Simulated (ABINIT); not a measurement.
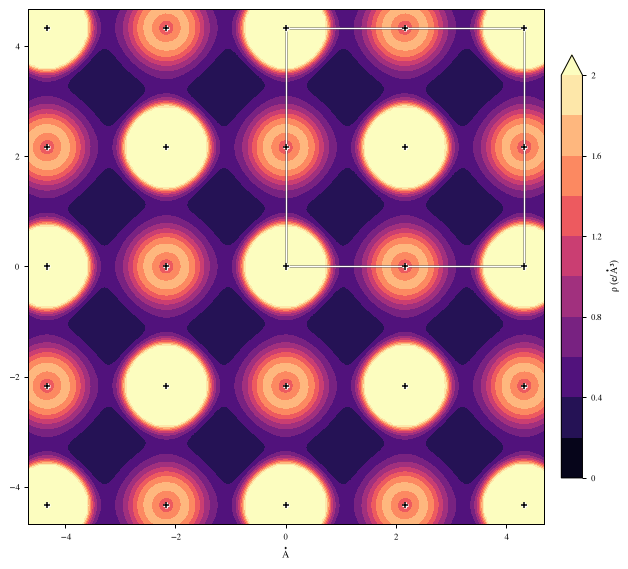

The valence charge density (pseudo) on a plane through atoms (crosses mark nuclei in the plane).

The calculation used Kohn-Sham DFT of a periodic cell, r2SCAN, JTH PAW PBE v2.0 (ABINIT).

Candidates:
A. CaF2, a = 5.46 Å, b = 5.46 Å, c = 5.46 Å, α = 90.00°, β = 90.00°, γ = 90.00°. Space group Fm-3m; computed pressure about −2 GPa in this cell.
B. TiC, a = 4.33 Å, b = 4.33 Å, c = 4.33 Å, α = 90.00°, β = 90.00°, γ = 90.00°. Space group Fm-3m; a structure from a database of computed crystals, not necessarily the ambient phase; computed pressure about 3 GPa in this cell.

### Which system is this?

Candidate B: TiC on the (010) plane of the conventional cell, which holds Ti and C. Ti–C (2.17 Å): the density is about 0.52 e/Å³ at the midpoint.

Of two timed runs behind this (r2SCAN single point; inputs of 2 to 3 atoms), the shorter took 67 s of wall time and the longer 2 min, on one thread of Arm Neoverse N1 or Arm Neoverse V1. The hosts were shared, so the times are rough.
